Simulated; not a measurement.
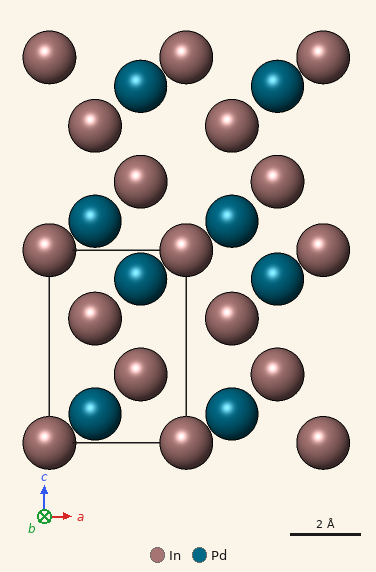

Starting structure of solid In3Pd2 (built on the database_164 type). The picture is a spheres-only view of the cell of the calculation, repeated 2 × 1 × 2 with one cell outlined, seen along the b axis.

Case: structure listed in a database for this formula (P-3m1, No. 164).

Theory: DFT PBE, scalar-relativistic, plane waves, PAW.

The input:
```yaml
crystal:
  lattice:
    - [4.5612204187, 0.0, 0.0]
    - [-2.2806102093, 3.9501327548, 0.0]
    - [0.0, 0.0, 5.56368455]
  atoms:
    - { symbol: In, position: [0.0, 0.0, 0.0] }
    - { symbol: In, position: [0.33333333, 0.66666667, 0.64488251] }
    - { symbol: In, position: [0.66666667, 0.33333333, 0.35511749] }
    - { symbol: Pd, position: [0.33333333, 0.66666667, 0.15001913] }
    - { symbol: Pd, position: [0.66666667, 0.33333333, 0.84998087] }
basis:
  ecutwfc: 420
kpoints:
  mp_grid: { grid: [12, 12, 8] }
hamiltonian:
  xc: pbe
scf:
  occupations: { method: gaussian, width: 0.1 }
output:
  forces: true
  stress: true
  eigenvalues: true
relax:
  adjacent_minimum: "off"
  f_tol: 0.01
  max_steps: 80
  cell: { stress_tol: 0.05 }
```

Launched with:
```bash
dft run input.yaml --threads 1 --pin off --max-ram 2560MiB --backend cpu --events-out ev --progress --plain --runs-dir out
```

> What does the optimiser find from here?

The largest moves relative to the cell, 0.008 Å, are those of Pd4 and Pd5. Pd5 goes along +c. By element the largest moves are Pd 0.008 Å, In 0.002 Å. The drawn cell changes as follows: a = b 4.561 → 4.618 Å (+1.2 %), c 5.564 → 5.601 Å (+0.7 %); the volume changes by +3.2 %. Among the contacts that change: In2–Pd5 2.870 → 2.907 Å, In2–In3 3.088 → 3.119 Å, In1–Pd4 2.763 → 2.793 Å, Pd4–Pd5 3.118 → 3.143 Å. The space group stays P-3m1 (No. 164). Over 2 accepted moves (4 points after the start) the energy falls by 5.8 meV per atom. The largest force component goes from 0.036 to 0.0082 eV/Å. The pressure goes from 3.00 to −0.03 GPa. The line search rejected the trial step at point 1 of the run, counted from 0. At 1 point the geometry stayed and the basis and grid were re-selected for the new cell (energy shift of 0.2 meV per atom at most each time). Cost: 3.2 min on 1 thread of Arm Neoverse V2 (shared host), peak memory 0.67 GiB.

History of the run:

| step | E − E(0), meV/atom | largest force component, eV/Å | pressure, GPa | volume, Å³/atom | note |
| --- | --- | --- | --- | --- | --- |
| 0 | 0.00 | 0.0362 | 3.00 | 20.049 |  |
| 1 | 1.48 | 0.0705 | -2.80 | 21.414 | rejected |
| 2 | -5.52 | 0.0187 | -0.07 | 20.694 |  |
| 3 | -5.55 | 0.0084 | -0.02 | 20.687 |  |
| 4 | -5.79 | 0.0082 | -0.03 | 20.687 | same geometry, new basis |

After the run, drawn alike:

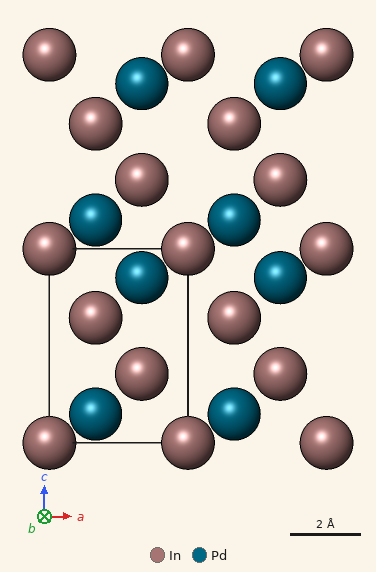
